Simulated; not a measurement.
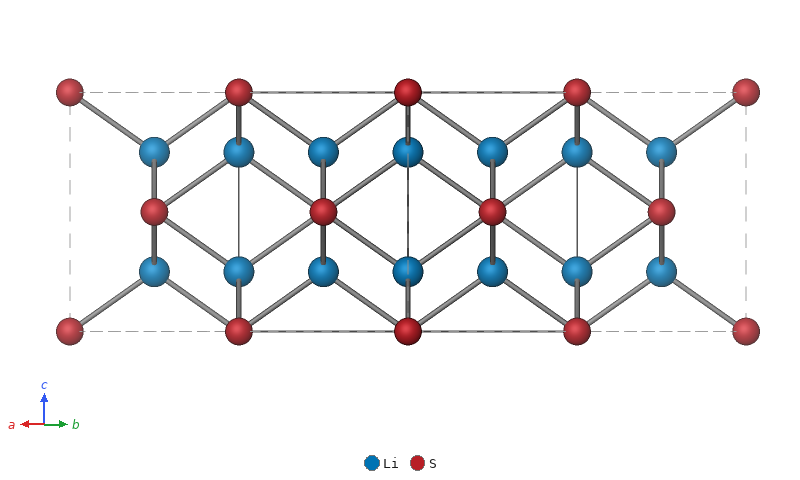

Ball-and-stick representation of a periodic structure, projected along [110]. The solid box is one conventional unit cell, and 2×2×1 cells are shown.

Lattice parameters: a = 5.65 Å, b = 5.65 Å, c = 5.65 Å, α = 90.00°, β = 90.00°, γ = 90.00°.

The composition is Li$_{2}$S.

Lattice type?

Face-centred cubic.

What lies around S?

Eight Li in a cubic arrangement at about 2.4 Å.

Describe the environment of the Li atoms.

Each Li has four S in a tetrahedral arrangement at about 2.4 Å.

Is the bonded network molecular, chain-like, layered or three-dimensional?

The bonds build a three-dimensional framework.

The cell started as a structure as deposited in the Crystallography Open Database. The geometry was optimised with DFT, PBEsol, plane waves, PAW.

Run time: the PBEsol relaxation behind this (3 atoms in its input) took 1.6 s (wall time) on 2 threads (processor not recorded). The program was a development build.
